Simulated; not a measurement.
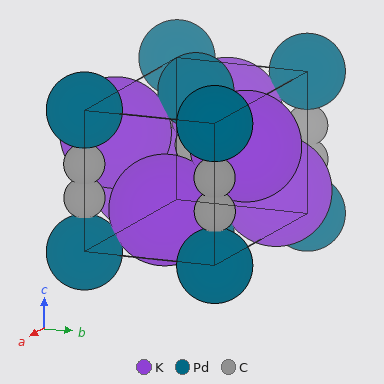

Crystal structure, space-filling style, seen slightly off an axis. The conventional unit cell is outlined; an atom on or near a face, edge or corner is repeated at each equivalent position.

K$_{2}$PdC$_{2}$, space group C2/m (No. 12), a = 8.467 Å, b = 5.110 Å, c = 5.267 Å, α = 90.00°, β = 90.00°, γ = 90.00°. The structure was taken from a structure listed in the Materials Project. The cell was then strained or its atoms displaced on purpose. The program was used for an electronic-structure calculation on it.

This one geometry was computed with an electronic-structure code (DFT, plane waves, PAW) at three levels of theory: r2SCAN, HSE06 and PBE. It was relaxed with r2SCAN and then strained.

Question: How does the band gap change with the level of theory?

Answer: PBE: a gap of 1.47 eV, indirect; r2SCAN: a gap of 1.62 eV, indirect; HSE06: a gap of 2.33 eV, indirect.

Question: Collect the results in a table.

Answer:
| level | cutoff (eV) | k-mesh of the run's cell | gap (eV) | pressure (GPa) |
| --- | --- | --- | --- | --- |
| r2SCAN | 500 | 6×6×6 | 1.62 | 1.1 |
| HSE06 | 420 | 6×6×4 | 2.33 | 1.5 |
| PBE | 420 | 6×6×6 | 1.47 | 2.3 |

Gaps are taken on the k-mesh, the band path or extra points of each run.

Wall-clock times with 5 atoms in the input: PBE single point, 3.8 s; r2SCAN single point, 8.2 s; HSE06 single point, 2.6 min. They ran on 4 threads of Arm Neoverse V1. The times give a sense of scale, and aren't a controlled comparison. The hosts were shared, so the times are rough. The program was a development build.
